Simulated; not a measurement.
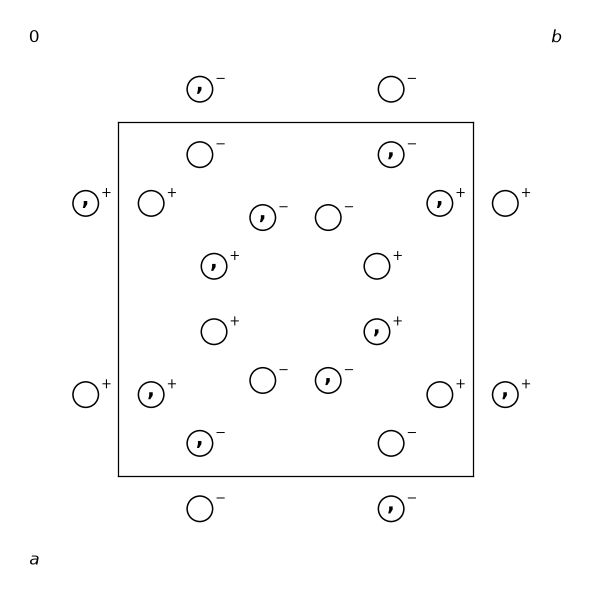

General positions of a space group, projected down c, computed from the operations of a computed or model structure of composition BiClO.

A circle is a general position, a comma marks the mirror image, + and − with a fraction give the height (along the projection axis: ½+ is ½ plus the coordinate, − is its negative), and a split circle stands for two positions above each other.

Question: Identify the space group.

Answer: No. 129, P4/nmm, origin choice 1; primitive tetragonal, point group 4/mmm, 16 general positions a cell.

Question: Write the general positions (in any order).

Answer: x, y, z
−y+1/2, x+1/2, z
−x, −y, z
y+1/2, −x+1/2, z
x+1/2, −y+1/2, −z
−y, −x, −z
−x+1/2, y+1/2, −z
y, x, −z
−x+1/2, −y+1/2, −z
y, −x, −z
x+1/2, y+1/2, −z
−y, x, −z
−x, y, z
y+1/2, x+1/2, z
x, −y, z
−y+1/2, −x+1/2, z

Timing: the PBE fixed-volume relaxation behind this (6 atoms in its input) took 42 s of wall time on one thread of Arm Neoverse V2. The host was shared with other jobs. The program was a development build.
